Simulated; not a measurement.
# LiNbO$_{2}$: band-structure calculation (part 2 of 2)

Continued. System: LiNbO$_{2}$ (P6₃/mmc, 8 atoms in the cell). Method: DFT, HSE06, plane waves, PAW, no spin polarisation; cutoff 420 eV, 6×6×2 k-mesh, fixed occupations. The structure derives from a Materials Project entry. The geometry comes from this level: r2SCAN.

Geometry of the input (Å; fractional positions):
```
2.9032  0.0000  0.0000
-1.4516  2.5143  0.0000
0.0000  0.0000  10.4352
Li 0.0000  0.0000  0.0000
Li 0.0000  0.0000  0.5000
Nb 0.3333  0.6667  0.7500
Nb 0.6667  0.3333  0.2500
O  0.3333  0.6667  0.1232
O  0.3333  0.6667  0.3768
O  0.6667  0.3333  0.6232
O  0.6667  0.3333  0.8768
```

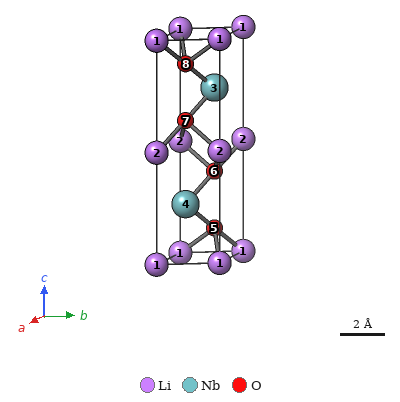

Fig. 1: The input geometry (ball-and-stick view of the cell of the calculation, seen slightly off an axis; atoms are numbered from 1 in the order of the input). An atom can appear more than once, as a periodic image.

**Output, continued**
```
SCF iter   1: F=—  HF=-11796.595337 eV  |F-HF|=—  |Δ(HF+E_count)|=         —  Δρ=5.07e-5  dr2=1.74e-6  ethr=3.61e-7  ⟨swp⟩=3.1  Hψ=1100  notcnv=0
preconditioner: auto → none  [insulator: Δε(μ)=2.407 eV  Ē_g=13.229 eV  n_scr=26 (ndim 8)  ℏωp=25.5 eV  f_vac=0.000]
SCF iter   2: F=—  HF=-11796.595337 eV  |F-HF|=—  |Δ(HF+E_count)|=   2.54e-7  Δρ=2.25e-5  dr2=2.30e-7  ethr=2.59e-9  ⟨swp⟩=4.0  Hψ=1641  notcnv=0
SCF iter   3: F=—  HF=-11796.595338 eV  |F-HF|=—  |Δ(HF+E_count)|=   1.14e-6  Δρ=9.83e-6  dr2=6.14e-8  ethr=2.09e-10  ⟨swp⟩=4.3  Hψ=1562  notcnv=0
SCF iter   4: F=—  HF=-11796.595338 eV  |F-HF|=—  |Δ(HF+E_count)|=   2.33e-8  Δρ=3.47e-6  dr2=8.63e-9  ethr=1.04e-10  ⟨swp⟩=3.0  Hψ=1188  notcnv=0
SCF iter   5: F=-11796.595338 eV  HF=-11796.595338 eV  |F-HF|=7.13e-10  |Δ(HF+E_count)|=   4.70e-8  Δρ=1.65e-6  dr2=1.57e-9  ethr=5.59e-12  ⟨swp⟩=4.4  Hψ=1558  notcnv=0  defer=6
SCF 3 converged in 5 iterations: F = -11796.595338 eV  dr2 = 1.57e-9
  Residual-converged pass: ⟨swp⟩=2.9  Hψ=1002  notcnv=0  max |occ|·‖R‖ = 8.8e-7 eV (tolerance 8.9e-7 eV)  dr2=1.56e-9  dr2_onsite=8.94e-11  max |Δocc| = 0.0e0
hybrid outer 2: dexx = +1.566e-6 eV, tail = 1.23e-8 eV, Δε = 1.74e-3 eV (about 3.12e-5 eV left of the loop's levels), ΔF = 1.29e-2 eV/Å (tail 1.02e-3)
Exchange kernel: α = 0.2500, screened, ω = 0.2079 Å⁻¹, Wigner–Seitz truncation, v(0) = 1040.9507 eV·Å³, q-mesh 6×6×2, nearest image of the exchange supercell L = 17.42 Å, pair-density grid 15×15×50, without the augmentation charges, whose exchange is taken in its separable form by FFT convolution over the k-point mesh (sized by the pseudopotential files, 18×18×72 at the most), smooth part of the exact exchange by density-matrix convolution
Frozen-core exchange: fock
SCF iter   1: F=—  HF=-11796.595339 eV  |F-HF|=—  |Δ(HF+E_count)|=         —  Δρ=3.03e-6  dr2=3.41e-9  ethr=1.10e-10  ⟨swp⟩=3.6  Hψ=1292  notcnv=0
preconditioner: auto → none  [insulator: Δε(μ)=2.408 eV  Ē_g=13.228 eV  n_scr=26 (ndim 8)  ℏωp=25.5 eV  f_vac=0.000]
SCF iter   2: F=-11796.595339 eV  HF=-11796.595339 eV  |F-HF|=5.71e-10  |Δ(HF+E_count)|=  9.08e-10  Δρ=1.53e-6  dr2=8.33e-10  ethr=5.73e-12  ⟨swp⟩=3.1  Hψ=1396  notcnv=0
SCF 4 converged in 2 iterations: F = -11796.595339 eV  dr2 = 8.33e-10
  Residual-converged pass: ⟨swp⟩=3.0  Hψ=1014  notcnv=0  max |occ|·‖R‖ = 8.9e-7 eV (tolerance 8.9e-7 eV)  dr2=8.39e-10  dr2_onsite=1.49e-10  max |Δocc| = 0.0e0
hybrid outer 3: dexx = +9.109e-10 eV, tail = 1.97e-9 eV, Δε = 9.15e-5 eV (about 3.53e-5 eV left of the loop's levels), ΔF = 9.66e-5 eV/Å (tail 2.49e-4)
the search or the solves at the SCF's close seem to have found levels that the self-consistency loop had missed (the run counts 6). By its estimate they hold under 1e-12 electrons; where the run keeps them, the occupations were computed again with them
NSCF: frozen V_eff on 6 k-points
hybrid SCF converged: 3 outer / 14 inner (+4 warm-up), last move |dexx| = 9.11e-10 eV, tail = 1.97e-9 eV
Stability not checked: this state was not tested for a lower state beside it, because the functional holds exact exchange (a hybrid, or Hartree-Fock), whose exchange loop this test does not read (fock_operator; see scf.lower_state_search)
Free energy (F): -11796.595339 eV
Frozen-core exchange: fock
Harris-Foulkes:  -11796.595339 eV  (|F-HF|=5.71e-10)
Internal energy: -11796.595339 eV  (E = F + TS)
E sigma→0 (E₀):  -11796.595339 eV
Fermi energy:    13.054423 eV
--- Per-component energies (eV) ---
  E_band       = -445.728332
  E_kinetic    = 1545.318894
  E_local      = -3223.390949  (includes V_loc(G=0)·N_el)
  E_nonlocal   = 352.573324
  E_hartree    = 1106.024823
  E_xc         = -539.983519
  E_vxc        = -666.276946  (∫ρ·V_xc dr)
  E_exx        = -174.024824  (= α·E_x^exact, valence–valence)
  E_paw        = -6781.679907  (= ΣΔE_a)
  E_vpaw       = -317.961335  (= ΣTr[D̂ρ^β])
  E_aug_tail   = 0.009795  (compensation charges beyond the density's cutoff)
  E_ewald      = -4080.501193
  E_core_change = -0.941783  (= ΣΔE_core)
  E_smearing   = -0.000000  (= −TS)
  E_closure    = 0.000000  (closes the sum)
  Σ components = -11796.595339   (vs F -11796.595339, Δ=1.82e-12)
--- Forces (eV/Å), atoms counted from 1 ---
  atom   1  Li     0.00000000     0.00000000    -0.00000000
  atom   2  Li     0.00000000     0.00000000     0.00000000
  atom   3  Nb     0.00000000    -0.00000000     0.00000000
  atom   4  Nb    -0.00000000     0.00000000     0.00000000
  atom   5  O     -0.00000000     0.00000000     0.35928226
  atom   6  O      0.00000000     0.00000000    -0.35928226
  atom   7  O      0.00000000    -0.00000000     0.35928226
  atom   8  O     -0.00000000    -0.00000000    -0.35928226
  max |Σ_I F_I| component: 1.11e-16 eV/Å
--- Stress (GPa, compression-positive) ---
       -3.585730       0.000000       0.000000
        0.000000      -3.585730       0.000000
        0.000000       0.000000      -3.573173
  P = ⅓ Tr σ = -3.5815 GPa (-35.815 kbar)
--- Band table (eV; the first three rows and the last of 14) ---
  k-point 0: bands = ["-46.4720", "-46.4719", "-35.9161", "-35.9157", "-21.4914", "-21.4899", "-20.4492", "-20.4492", "-20.4492", "-20.4492", "-9.6503", "-9.4491", "-8.3195", "-8.0627", "3.9772", "4.9906", "7.0421", "7.2322", "7.2322", "7.2801", "7.2801", "7.9997", "7.9997", "8.0899", "8.0899", "8.7330", "12.6021", "13.0544", "15.4619", "15.4619", "15.5569", "15.5569", "17.0627", "17.0943"]
  k-point 1: bands = ["-46.4719", "-46.4719", "-35.9159", "-35.9159", "-21.4907", "-21.4907", "-20.4492", "-20.4492", "-20.4492", "-20.4492", "-9.5587", "-9.5587", "-8.1823", "-8.1823", "4.3829", "4.3829", "7.2548", "7.2548", "7.2548", "7.2548", "7.9524", "7.9524", "8.0459", "8.0459", "8.0459", "8.0459", "12.8678", "12.8678", "15.5094", "15.5094", "15.5094", "15.5094", "17.0749", "17.0749"]
  k-point 2: bands = ["-46.4188", "-46.4188", "-35.9091", "-35.9088", "-21.3832", "-21.3815", "-20.8769", "-20.8768", "-20.5313", "-20.5313", "-9.3119", "-9.1086", "-8.4107", "-8.1785", "4.4039", "5.4312", "6.3842", "6.3927", "6.5892", "7.1610", "7.4776", "7.5538", "7.6063", "7.7158", "8.1635", "8.7069", "12.1067", "12.2186", "15.6550", "15.8026", "15.9465", "16.0158", "16.7976", "16.9157"]
  k-point 13: bands = ["-46.2286", "-46.2286", "-35.8847", "-35.8847", "-21.6654", "-21.6654", "-21.4139", "-21.4139", "-20.9814", "-20.9814", "-8.6645", "-8.6645", "-8.1000", "-8.1000", "4.5500", "4.5500", "5.6723", "5.6723", "5.9620", "5.9620", "6.5142", "6.5142", "7.4650", "7.4650", "7.5139", "7.5139", "12.4433", "12.4433", "15.8579", "15.8579", "18.0913", "18.0913", "18.5070", "18.5070"]
```

**File bands.tsv**
```
# k_distance	band_0	band_1	band_2	band_3	band_4	band_5	band_6	band_7	band_8	band_9	band_10	band_11	band_12	band_13	band_14	band_15	band_16	band_17	band_18	band_19	band_20	band_21	band_22	band_23	band_24	band_25	band_26	band_27	band_28	band_29	band_30	band_31	band_32	band_33
# fermi_ev = 13.054423
# lock_threshold_ev = 1e-6
# [0, 0, 0] at k_distance = 0.000000
# [0.5, 0, 0] at k_distance = 1.249502
# [0.3333333333, 0.3333333333, 0] at k_distance = 1.970903
# [0, 0, 0.5] at k_distance = 3.444778
# [0.5, 0, 0.5] at k_distance = 4.694281
# [0.3333333333, 0.3333333333, 0.5] at k_distance = 5.415681
# levels_relative_to = fermi_ev
# free_energy_ev = -11796.595339
# largest_residual_norms_ev = 4.965e-5 5.179e-5 4.127e-4 3.834e-4 2.120e-4 1.811e-4 1.430e-4 1.430e-4 1.488e-4 1.508e-4 2.284e-4 2.383e-4 5.967e-4 3.831e-4 1.375e-3 1.271e-3 2.751e-3 1.386e-3 1.160e-3 1.062e-3 1.742e-3 1.856e-3 1.272e-3 1.303e-3 1.004e-3 1.013e-3 1.305e-3 1.305e-3 1.285e-3 1.286e-3 1.813e-3 1.846e-3 1.586e-3 1.173e-3
0.000000	-59.526376	-59.526323	-48.970507	-48.970137	-34.545838	-34.544318	-33.503612	-33.503612	-33.503579	-33.503579	-22.704768	-22.503484	-21.373901	-21.117092	-9.077218	-8.063865	-6.012313	-5.822265	-5.822265	-5.774335	-5.774335	-5.054752	-5.054752	-4.964521	-4.964521	-4.321375	-0.452343	0.000000	2.407518	2.407518	2.502513	2.502513	4.008237	4.039852
1.249502	-59.310428	-59.310416	-48.942577	-48.942571	-35.075633	-35.075124	-34.094511	-34.092810	-33.824479	-33.824441	-21.754621	-21.632086	-21.428914	-21.287404	-8.675687	-8.366523	-8.011841	-7.727425	-7.372161	-6.580199	-6.548599	-6.302212	-5.305422	-5.297656	-5.075342	-4.743833	-1.406030	-1.099917	3.764106	4.416807	4.440553	4.629367	5.192202	5.243719
1.970903	-59.282997	-59.282997	-48.939132	-48.939079	-34.719815	-34.719815	-34.468515	-34.468184	-34.035798	-34.035798	-21.718859	-21.718859	-21.154577	-21.154577	-8.521040	-8.487305	-7.558371	-7.558371	-6.575122	-6.575122	-6.570035	-6.510579	-6.289502	-6.289502	-5.179250	-5.179250	-0.629799	-0.591449	2.798518	2.798518	5.052643	5.052643	5.326903	5.472160
3.444778	-59.526351	-59.526351	-48.970326	-48.970326	-34.545099	-34.545099	-33.503600	-33.503600	-33.503600	-33.503600	-22.613157	-22.613157	-21.236689	-21.236689	-8.671544	-8.671544	-5.799659	-5.799659	-5.799659	-5.799659	-5.102000	-5.102000	-5.008573	-5.008573	-5.008573	-5.008573	-0.186670	-0.186670	2.454985	2.454985	2.454985	2.454985	4.020474	4.020474
4.694281	-59.310422	-59.310422	-48.942578	-48.942578	-35.075389	-35.075389	-34.093670	-34.093670	-33.824466	-33.824466	-21.705837	-21.705837	-21.345682	-21.345682	-8.533909	-8.533909	-7.921594	-7.921594	-6.938592	-6.938592	-6.438331	-6.438331	-5.271628	-5.271628	-4.897313	-4.897313	-1.256308	-1.256308	4.092785	4.092785	4.469279	4.469279	5.213060	5.213060
5.415681	-59.282997	-59.282997	-48.939108	-48.939108	-34.719821	-34.719821	-34.468362	-34.468362	-34.035794	-34.035794	-21.718963	-21.718963	-21.154457	-21.154457	-8.504465	-8.504465	-7.382166	-7.382166	-7.092423	-7.092423	-6.540207	-6.540207	-5.589406	-5.589406	-5.540521	-5.540521	-0.611097	-0.611097	2.803457	2.803457	5.036829	5.036829	5.452534	5.452534
```

**Summary**

| quantity | value |
| --- | --- |
| outcome | converged |
| space group (tolerance 0.01 Å) | P6₃/mmc (194) |
| electrons treated | 56 |
| free energy | −11796.5953 eV |
| Fermi energy | 13.054 eV |
| gap on the k-point mesh | 2.41 eV |
| pressure | −3.58 GPa |
| largest force (length of the vector) | 0.359 eV/Å |
| hardware | 4 threads of Arm Neoverse V1, 24 GiB of memory available, shared host |
| wall time | 42 s (CPU time 2.5 min) |
| peak memory | 1.4 GiB |

**Remarks**

Warnings of the run: the exchange loop's threshold is looser than advised for the stress; the SCF threshold is looser than advised for the printed stress.
